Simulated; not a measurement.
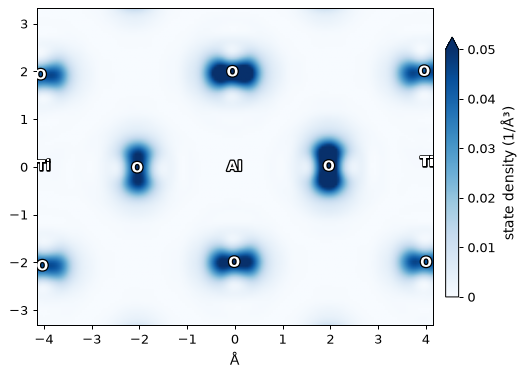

The picture shows: Al on a titanium site in BaTiO3 (40-site supercell, relaxed). Density of the Kohn–Sham states between −0.25 and +0.25 eV from the Fermi level, scaled to one electron: a map on a plane through the defect site (centre) and two of its neighbours; periodic copies of the defect may show near the edges.

Host space group P4mm; k mesh 2×2×2, Gaussian smearing of 0.05 eV; spin-polarised. Periodic copies of the defect are only 8.0 Å apart, so its states may overlap. The defect started at one place with small seeded moments; other sites and spin states weren't tried.

The calculation used DFT PBE, scalar-relativistic, plane waves, PAW.

In a PAW calculation such maps are meaningful between the atoms, not at the nuclei.

**Is this a localised defect state, and where does it sit?**

The summed density of these states is spread over much of the cell: about 30 % lies on the seven atoms within 2.1 Å of the site, out of 40. Shares are sums over atomic cells sized by the Bader volumes. Semilocal functionals spread out holes in oxides and halides, where they can trap themselves on one or two anions. Projected on a minimal set of atomic orbitals, a measure other than the cells, its character is O 2p (over 95 %). The window holds 3.4 one-electron states a cell. The perfect supercell's gap on this k mesh is 1.8 eV (semilocal functionals narrow gaps, and a coarse mesh can miss the band edges). The defect cell has no gap at its Fermi level, and these states belong to a host band.

Run times: 4 timed runs behind this (inputs of 40 atoms) took 12 s to 11 min of wall time each, on 4 threads of AMD EPYC 7R43 (Zen 3). Launch command: `dft run input.yaml --threads 4 --pin off --max-ram 10240MiB --backend cpu --events-out ev --progress --plain --runs-dir out`. The machines were shared, so the times are rough. The program was a development build.
